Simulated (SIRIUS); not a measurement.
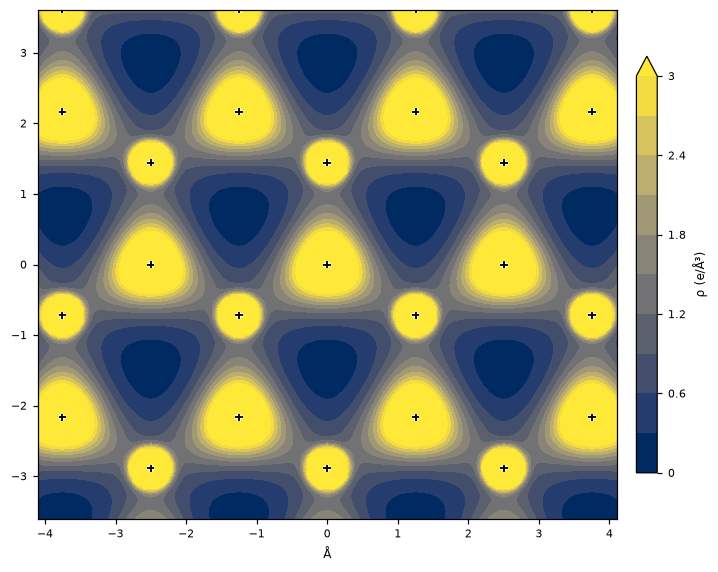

The total electron density on a plane through atoms (crosses mark nuclei in the plane).

Computed with SIRIUS, Kohn-Sham DFT of a periodic cell, PBE, all-electron FP-LAPW.

Candidates:
A. BN, a = 2.50 Å, b = 2.50 Å, c = 10.12 Å, α = 90.00°, β = 90.00°, γ = 120.00°. Space group R3m; a cell that goes back to a database of computed crystals (as listed there, or changed since), not necessarily the ambient phase.
B. CdSe, a = 5.75 Å, b = 5.75 Å, c = 5.75 Å, α = 90.00°, β = 90.00°, γ = 90.00°. Space group Fm-3m; a cell that goes back to a database of computed crystals (as listed there, or changed since), not necessarily the ambient phase.
C. CuO, a = 4.69 Å, b = 3.43 Å, c = 5.13 Å, α = 90.00°, β = 99.65°, γ = 90.00°. Space group Cc; not relaxed (largest force 0.8 eV/Å).

Which candidate gave the map?

Candidate A: BN on the (001) plane of the conventional cell, which holds N and B. B–N (1.44 Å): ρ is about 1.8 e/Å³ halfway.

Time and hardware: 3 timed runs behind this (PBE single point; inputs of 2 to 4 atoms) took 50 s to 29 min of wall time each, on one thread of Arm Neoverse V1 or Arm Neoverse V2. The hosts were shared with other jobs.
